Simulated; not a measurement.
# Run report: TiSe$_{2}$, Wannier-function calculation

The run: Wannier-function calculation of TiSe$_{2}$ (3 atoms in the cell). Method and program: maximally localised Wannier functions of PBE bands, plane waves, PAW, no spin polarisation.

The structure derives from an entry of the Crystallography Open Database. The geometry comes from this level: r2scan-rvv10. It belongs to a series of runs on one base structure; here: metal d and anion p, disentangled. Figures and captions count atoms from 1; the log counts them from 0 in places.

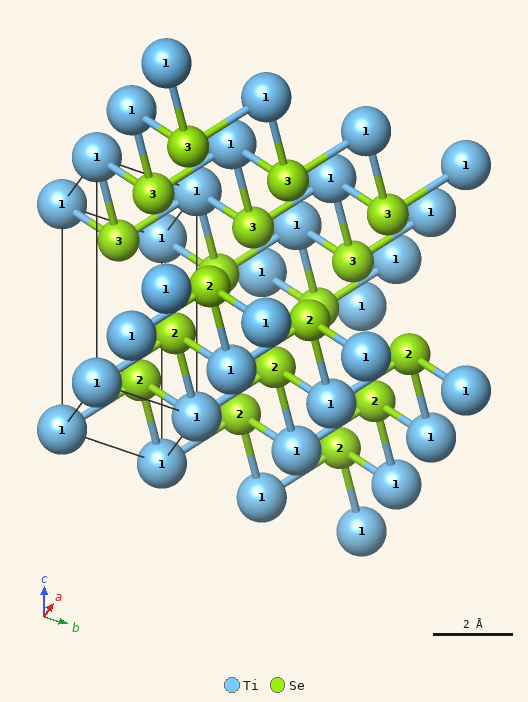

*The structure (ball-and-stick view of the cell of the calculation, repeated 3 × 3 × 1, seen at an oblique angle; atoms are numbered from 1 in the order of the input). An atom can appear more than once, as a periodic image.*

Near neighbours in the periodic cell (some may lie outside the picture): Ti has 6 Se at 2.55 Å; Se has 3 Ti at 2.55 Å.

## Input file
```yaml
crystal:
  lattice:
    - [3.5420251837, 0.0, 0.0]
    - [-1.7710125918, 3.0674837899, 0.0]
    - [0.0, 0.0, 6.0915063573]
  atoms:
    - { symbol: Ti, position: [0.0, 0.0, 0.0] }
    - { symbol: Se, position: [0.3333333333, 0.6666666667, 0.2498693024] }
    - { symbol: Se, position: [0.6666666667, 0.3333333333, 0.7501306976] }
kpoints:
  mp_grid: { grid: [6, 6, 4] }
  band_path:
    path:
      - [[0.0, 0.0, 0.0], [0.5, 7.014839307269e-18, -1.098768494914e-33], [0.3333333333333, 0.3333333333333, -2.197536989827e-33], [0.0, 0.0, 0.0], [0.0, 3.494275638913e-50, 0.5], [0.5, 7.014839307269e-18, 0.5], [0.3333333333333, 0.3333333333333, 0.5], [0.0, 3.494275638913e-50, 0.5]]
      - [[0.5, 7.014839307269e-18, 0.5], [0.5, 7.014839307269e-18, -1.098768494914e-33]]
      - [[0.3333333333333, 0.3333333333333, 0.5], [0.3333333333333, 0.3333333333333, -2.197536989827e-33]]
    npoints: 10
hamiltonian:
  xc: pbe
scf:
  occupations: { method: fermi_dirac, width: 0.02 }
  n_extra_bands: 11
output:
  forces: false
  stress: false
  eigenvalues: true
  wannier:
    kmesh: [6, 6, 4]
    projections: [{ species: Ti, l: d, shell: 3 }, { species: Se, l: p, shell: 4 }]
    minimise: true
    write_hr: true
    conv_tol: 1.0e-08
    max_iter: 3000
    disentanglement: { window: [-0.18, 18.82], frozen_window: [3.82, 10.82] }
```

## File wannier.win
```
! dft wannier90 interface
! projections by site (counted from 0) and shell: 0 3D, 1 4P, 2 4P
! states of the run's bands (counted from 1): 1-32
num_bands = 32
num_wann  = 11
num_iter  = 2000
conv_tol = 1e-8
conv_window = 5
dis_win_min = -0.18
dis_win_max = 18.82
dis_froz_min = 3.82
dis_froz_max = 10.82
dis_num_iter = 10000
guiding_centres = true
write_hr = true

begin unit_cell_cart
Ang
       3.5420251836835783  -2.8867471298926876e-11                      0.0
       -1.771012591816789        3.067483789928655                      0.0
                      0.0                      0.0             6.0915063573
end unit_cell_cart

begin atoms_frac
Ti                       0.0                      0.0                      0.0
Se        0.3333333333333333       0.6666666666666666             0.2498693024
Se        0.6666666666666666       0.3333333333333333             0.7501306976
end atoms_frac

mp_grid = 6 6 4
```

Machine: 4 threads of Arm Neoverse V2, 24 GiB of memory available, shared host.

Launched with:
```bash
dft run input.yaml --threads 4 --pin off --max-ram 3686MiB --backend cpu --events-out ev --progress --plain --runs-dir out
```

## Output
```
scf.n_extra_bands = 11 over 22 filled bands (N_el = 44.0): the run solves 33 bands
Engine: dft, aarch64-unknown-linux-gnu
Pseudopotentials: kind: paw
Pseudopotential: Ti, paw, valence charge 12, recommended cutoff 420 eV (normal), Ti.paw
Pseudopotential: Se, paw, valence charge 16, recommended cutoff 420 eV (normal), Se.paw
Functional definition: PBE
  parameter kappa = 0.804
  parameter beta = 0.06672455060314922
  exchange = pbe_x(kappa = kappa, mu = beta*pi^2/3)
  correlation = pbe_c(beta = beta)
Crystal: 3 atoms, lattice volume = 66.185 Å³
Basis set: ecut = 420 eV, 1287 PW (Γ)
Bands: 33, of which v1, the nominal top of the filled ones, is band 22 counted from 1 (21 counted from 0)
Symmetry: 12 space group operations
Space group: P-3m1 (ITA 164), of the structure as read, at distance tolerance 4.0e-5 Å
k-points: 24 of 144
Non-local potential: Ti, projectors of the file, l = 0: 3, l = 1: 2, l = 2: 3, l = 3: 1
Non-local potential: Se, projectors of the file, l = 0: 2, l = 1: 2, l = 2: 3, l = 3: 1
PAW form: soft (Blöchl's): semilocal exchange-correlation on the pseudo side does not see the compensation charge
PAW one-centre angular grid: Ti, 590 points (default); XC on 64 Gauss nodes
PAW one-centre angular grid: Se, 590 points (default); XC on 64 Gauss nodes
Initial density: superposition of atomic densities (neutral atoms: chi_scale 0, normalization atom), corrected by the library's trained network
Initial wavefunctions: pseudopotential atomic-orbital guess
Functional: x = pbe(κ = 0.804, μ = 0.2195149727645171), c = pbe(β = 0.06672455060314922)
SCF iter   1: F=—  HF=-13441.165122 eV  |F-HF|=—  |Δ(HF+E_count)|=         —  Δρ=2.36e-3  dr2=6.89e-3  ethr=1.77e-3  ⟨swp⟩=5.8  Hψ=3368  notcnv=0  defer=2
preconditioner: auto → LDOS  [metal: Δε(μ)=0.014 eV  Ē_g=10.874 eV  σ=0.020 eV  W_gap=0.17  n_scr=22 (ndim 8)  ℏωp=18.3 eV  f_vac=0.045  D(μ)=2.25/eV (n_scr^D=22)  β→1.0]
SCF iter   2: F=—  HF=-13441.165294 eV  |F-HF|=—  |Δ(HF+E_count)|=   1.73e-4  Δρ=1.07e-3  dr2=1.17e-3  ethr=1.57e-5  ⟨swp⟩=2.0  Hψ=1162  notcnv=0  defer=134
SCF iter   3: F=—  HF=-13441.165195 eV  |F-HF|=—  |Δ(HF+E_count)|=   9.97e-5  Δρ=3.83e-4  dr2=1.64e-4  ethr=2.66e-6  ⟨swp⟩=2.1  Hψ=924  notcnv=0  defer=134
SCF iter   4: F=—  HF=-13441.165175 eV  |F-HF|=—  |Δ(HF+E_count)|=   1.94e-5  Δρ=7.53e-5  dr2=7.45e-6  ethr=3.73e-7  ⟨swp⟩=2.1  Hψ=1057  notcnv=0  defer=134
SCF iter   5: F=—  HF=-13441.165179 eV  |F-HF|=—  |Δ(HF+E_count)|=   3.35e-6  Δρ=3.25e-5  dr2=8.88e-7  ethr=1.69e-8  ⟨swp⟩=2.0  Hψ=790  notcnv=0  defer=134
SCF iter   6: F=-13441.165179 eV  HF=-13441.165179 eV  |F-HF|=1.55e-10  |Δ(HF+E_count)|=   1.71e-7  Δρ=6.52e-6  dr2=3.05e-8  ethr=2.27e-10  ⟨swp⟩=5.4  Hψ=3283  notcnv=0
SCF 1 converged in 6 iterations: F = -13441.165179 eV  dr2 = 3.05e-8
  greatest PAW one-centre occupation: 1.000 electrons in one spin orbital (limit 2), on the Se atom at site 2 (counted from 0), in its partial waves of l = 2
NSCF: frozen V_eff on 93 k-points
NSCF: frozen V_eff on 27 k-points
the Wannier pass solved 27 of the 144 points of its mesh, and has the states at the others by symmetry: states obtained by the crystal's operations at points that were solved too leave a residual of 2.63e-13 eV (read by the count's bands and the next), within 1.11e-5 eV
NSCF: frozen V_eff on 27 k-points
the Wannier pass solved 27 of the 144 points of its mesh, and has the states at the others by symmetry: states obtained by the crystal's operations at points that were solved too leave a residual of 3.20e-13 eV (read by the count's bands and the next), within 1.11e-5 eV
SCF converged after 6 iterations
Free energy (F): -13441.165179 eV
Harris-Foulkes:  -13441.165179 eV  (|F-HF|=1.55e-10)
Internal energy: -13441.162572 eV  (E = F + TS)
E sigma→0 (E₀):  -13441.163875 eV
Entropy (-TS):   -0.002607 eV (-0.869 meV/atom)
Fermi energy:    9.418734 eV
--- Per-component energies (eV) ---
  E_band       = -934.132125
  E_kinetic    = 509.565368
  E_local      = -5906.335424  (includes V_loc(G=0)·N_el)
  E_nonlocal   = -1185.111168
  E_hartree    = 2849.169477
  E_xc         = -306.994803
  E_vxc        = -319.766646  (∫ρ·V_xc dr)
  E_paw        = -4868.931613  (= ΣΔE_a)
  E_vpaw       = 269.174707  (= ΣTr[D̂ρ^β])
  E_aug_tail   = -0.001095  (compensation charges beyond the density's cutoff)
  E_ewald      = -4532.523314
  E_smearing   = -0.002607  (= −TS)
  E_closure    = -0.000000  (closes the sum)
  Σ components = -13441.165179   (vs F -13441.165179, Δ=0.00e0)
--- Band table (eV; the first three rows and the last of 24) ---
  k-point 0: bands = ["-48.2100", "-37.9046", "-37.9046", "-37.9043", "-37.9043", "-37.8897", "-37.8897", "-37.8891", "-37.8891", "-37.8813", "-37.8808", "-24.4435", "-24.4282", "-24.4282", "-4.5311", "-3.1666", "4.1374", "7.0366", "7.0366", "9.4487", "9.8235", "9.8235", "9.8303", "9.8303", "10.0556", "12.7571", "12.7571", "15.0649", "15.1430", "18.7870", "18.7870", "20.1681", "21.6711"]
  k-point 1: bands = ["-48.2100", "-37.9046", "-37.9046", "-37.9042", "-37.9042", "-37.8896", "-37.8896", "-37.8892", "-37.8892", "-37.8812", "-37.8809", "-24.4435", "-24.4282", "-24.4282", "-4.4064", "-3.3687", "4.6574", "7.0579", "7.0579", "8.1953", "9.7318", "9.7318", "9.8266", "9.8266", "10.4759", "12.8911", "12.8911", "15.2314", "16.0244", "18.7788", "18.7788", "19.3828", "21.0269"]
  k-point 2: bands = ["-48.2100", "-37.9047", "-37.9047", "-37.9042", "-37.9042", "-37.8895", "-37.8895", "-37.8893", "-37.8893", "-37.8811", "-37.8810", "-24.4436", "-24.4282", "-24.4282", "-4.2120", "-3.6365", "5.5488", "6.9265", "7.0801", "7.0801", "9.6478", "9.6478", "9.8192", "9.8192", "10.5985", "13.0240", "13.0240", "15.4562", "16.8990", "18.7549", "18.7549", "19.1194", "20.2098"]
  k-point 23: bands = ["-48.2022", "-37.9038", "-37.9033", "-37.9033", "-37.9029", "-37.8899", "-37.8899", "-37.8896", "-37.8892", "-37.8801", "-37.8801", "-24.4891", "-24.4891", "-24.4209", "-2.8130", "-2.8130", "5.1527", "5.1527", "5.5433", "6.3414", "7.2889", "7.2889", "10.4667", "10.6668", "10.6668", "12.7374", "12.7374", "16.3898", "16.3898", "17.4461", "18.1038", "20.6350", "20.6350"]
Wannier search: line search 1 of at most 3000: gauge-dependent spread (as the search counts it) 0.6280459 Å², largest recent change 1.4e-1 Å² and fall left 5.3e-5 Å² against conv_tol 1.0e-8 Å², 0 stops escaped
WARN: [file] 344 periodic images of 344 elements of H(R) lie 4.88e-4 to 1.95e-3 Å beyond their element's nearest image, near the 9.77e-4 Å window within which an element is shared among its images; whether they share it moves the interpolated H(k) by 4.4e-3 eV (Frobenius norm, root mean square over the Brillouin zone); at the model's own mesh points H(k) does not change
```

## File wannier.spreads.toml
```
omega_i_ang2 = 16.0571948794595
omega_d_ang2 = 0.0027923844574924
omega_od_ang2 = 0.6221592228212983
omega_total_ang2 = 16.682146486738294
least_projectability = 0.6976168287187381
b_vectors_match_mmn = true
n_iter = 55
converged = true
rejected_fitted_steps = 1
dis_converged = true
dis_n_iter = 87
dis_n_moved = 0
dis_level_miss = 0.0009568226729256869

[[wannier]]
r = [0.000010781312812745834, -0.000002038574323208121, -0.00000443237478244899]
spread = 1.0989349514809366

[[wannier]]
r = [0.00000680813934009094, 0.0000007052112967426996, 0.000002089754646844533]
spread = 1.1003589740544244

[[wannier]]
r = [-0.000019818304479484786, 0.000011948580061103185, 0.000030022373379600003]
spread = 1.101314558590849

[[wannier]]
r = [-0.0000016074080585472204, 0.0000001405310574664742, -0.0000015924392900580614]
spread = 1.101694233665162

[[wannier]]
r = [-0.000018373629377980673, -0.000007663843036749597, -0.000026155090084070896]
spread = 1.1019146255115164

[[wannier]]
r = [1.762159335512376, 1.0013762170264733, 4.633999655974275]
spread = 1.8484683022303017

[[wannier]]
r = [-0.010866340116411468, 2.065303010526251, 1.457510083010457]
spread = 1.8485038924091253

[[wannier]]
r = [0.010012321162183566, 2.0240574646594642, 1.4575194581891755]
spread = 1.848640669023606

[[wannier]]
r = [1.7791486370085057, 1.0443699068635384, 4.633983943089364]
spread = 1.8486756619865403

[[wannier]]
r = [0.00040442825311085836, 2.0452909599372626, 1.5477959108538046]
spread = 1.891820255266027

[[wannier]]
r = [1.771368516852796, 1.0221276397961572, 4.543710079406272]
spread = 1.8918203625202175

[[curvature_check]]
after_line_search = 19
omega_tilde_before_ang2 = 0.6265208375809984
krylov_steps = 42
lowest_ritz_value_ang2 = -0.0041250715718750665
residual_ang2 = 1.0722108019373514e-18
settled = true
first_negative_step = 4
curvature_along_ang2 = -0.004125069973521437
angle_rad = 0.7532026229211697
omega_tilde_after_ang2 = 0.6256132848088729
outcome = "escaped"

[[curvature_check]]
after_line_search = 32
omega_tilde_before_ang2 = 0.6249520791169436
krylov_steps = 40
lowest_ritz_value_ang2 = -6.8124803337486925e-6
residual_ang2 = 2.2063362589592703e-14
settled = true
first_negative_step = 15
curvature_along_ang2 = -6.151873331714765e-6
angle_rad = 0.0485047745439925
omega_tilde_after_ang2 = 0.6249520646670645
outcome = "escaped"

[[curvature_check]]
after_line_search = 37
omega_tilde_before_ang2 = 0.6249520566100895
krylov_steps = 41
lowest_ritz_value_ang2 = -6.476341559231617e-6
residual_ang2 = 4.878517147894001e-15
settled = true
first_negative_step = 15
curvature_along_ang2 = -5.865707736300685e-6
angle_rad = 0.07376634675612803
omega_tilde_after_ang2 = 0.624951998146535
outcome = "escaped"

[[curvature_check]]
after_line_search = 43
omega_tilde_before_ang2 = 0.6249519557948185
krylov_steps = 41
lowest_ritz_value_ang2 = -4.659840695818043e-6
residual_ang2 = 4.6094883068832344e-15
settled = true
first_negative_step = 16
curvature_along_ang2 = -4.527459116492564e-6
angle_rad = 0.07187560862772244
omega_tilde_after_ang2 = 0.6249518225606139
outcome = "escaped"

[[curvature_check]]
after_line_search = 49
omega_tilde_before_ang2 = 0.6249517659196298
krylov_steps = 46
lowest_ritz_value_ang2 = -2.012963950349431e-6
residual_ang2 = 1.2492149981692643e-17
settled = true
first_negative_step = 18
curvature_along_ang2 = -2.0127366004697852e-6
angle_rad = 0.061450117557221545
omega_tilde_after_ang2 = 0.6249516333563067
outcome = "escaped"

[[curvature_check]]
after_line_search = 55
omega_tilde_before_ang2 = 0.6249516072787907
krylov_steps = 41
lowest_ritz_value_ang2 = -8.460534114153025e-7
residual_ang2 = 5.642862811087418e-15
settled = true
first_negative_step = 25
curvature_along_ang2 = -8.460534114153022e-7
angle_rad = 0.0
omega_tilde_lowest_ang2 = 0.6249516072787907
outcome = "no-descent"
```

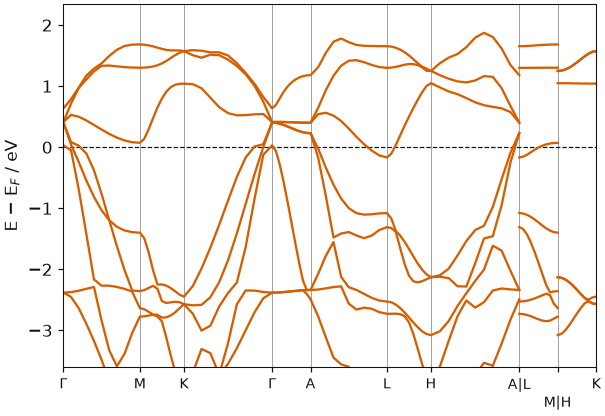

*Band structure along Γ–M–K–Γ–A–L–H–A|L–M|H–K, with energies from the Fermi level.*

Bands cross the Fermi level: a metal at this level of theory.

## Results in brief

| quantity | value |
| --- | --- |
| outcome | converged |
| space group (tolerance 0.01 Å) | P-3m1 (164) |
| electrons treated | 44 |
| free energy | −13441.1652 eV |
| total spread of the Wannier functions | 16.682 Å² |
| Fermi energy | 9.419 eV |
| band gap | none (metallic) |
| wall time | 5.8 s (CPU time 19 s) |
| peak memory | 0.45 GiB |
